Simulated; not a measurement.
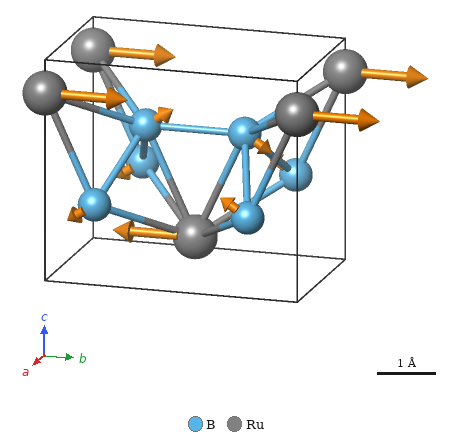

Lattice vibrations of crystalline B2Ru, at the zone centre. The optical levels lie at 141, 208, 275, 429, 440, 457, 553, 566, 636, 653, 671, 678, 696, 703, 819 cm⁻¹. One mode is drawn. The orange arrows are the displacements of the atoms (eigenvector over the root of the mass), of arbitrary overall length and sign. The picture is a ball-and-stick view of the cell of the calculation, seen from a free direction.

The calculation used DFT PBEsol, scalar-relativistic, plane waves, PAW. Settings: plane-wave cutoff 420 eV; k-point mesh 12 × 8 × 10; occupations fermi dirac; smearing width 0.15 eV; no spin polarisation.

The frequencies depend somewhat on the k-mesh and the smearing.

### To which level does it belong?

The level at 208 cm⁻¹. This is the B₃g mode, optical level 2 of 15, counted from below, Raman-active by symmetry. Atoms of one kind move against one another, with no net shift of any sublattice; the kinetic energy is shared as Ru 98 %, B 2 %.

The PBEsol phonon run behind this took 2 min of wall time on 2 threads of Arm Neoverse V2, with a peak memory of 1.5 GiB. Launch command: `dft run input.yaml --threads 2 --pin off --max-ram 7168MiB --backend cpu --events-out ev --progress --plain --runs-dir out`. The host was shared with other jobs. The program was a development build.
